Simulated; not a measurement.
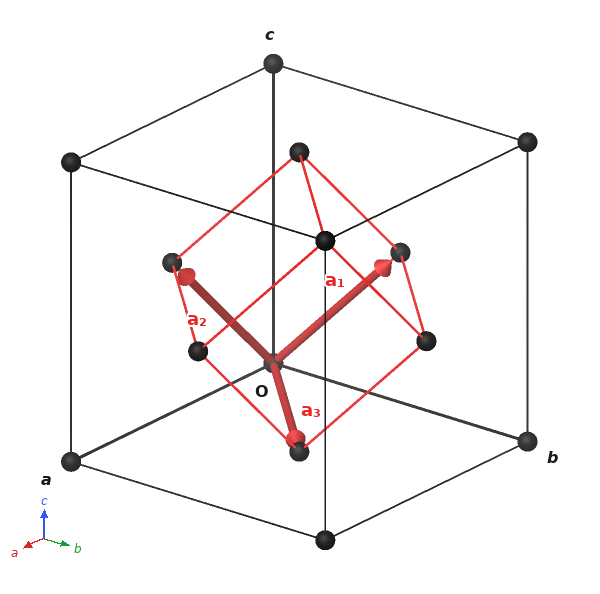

Crystal: TiCo₂, the geometry relaxed with DFT LDA, scalar-relativistic, plane waves, PAW. The conventional cell (thin) and a primitive cell (coloured, vectors a₁, a₂, a₃), with the lattice points alone. Symmetry computed with spglib at a tolerance of 0.002 Å; standard conventional cell.

a = 6.487 Å, b = 6.487 Å, c = 6.487 Å, α = 90.00°, β = 90.00°, γ = 90.00°.

**What is the centring, and how are the primitive vectors built?**

F, face-centred cubic, with lattice points at (0, 0, 0), (1/2, 1/2, 0), (1/2, 0, 1/2), (0, 1/2, 1/2). a₁ = 1/2 b + 1/2 c; a₂ = 1/2 a + 1/2 c; a₃ = 1/2 a + 1/2 b.

**Give the primitive cell's size and content.**

Edges 4.587, 4.587, 4.587 Å; angles 60.00°, 60.00°, 60.00°; volume 68.25 Å³, 1/4 of the conventional cell; 6 of its 24 atoms.

The LDA cell relaxation behind this (6 atoms in its input) needed 4.2 min of wall time on one thread of Arm Neoverse V2. The host was shared with other jobs. The program was a development build.
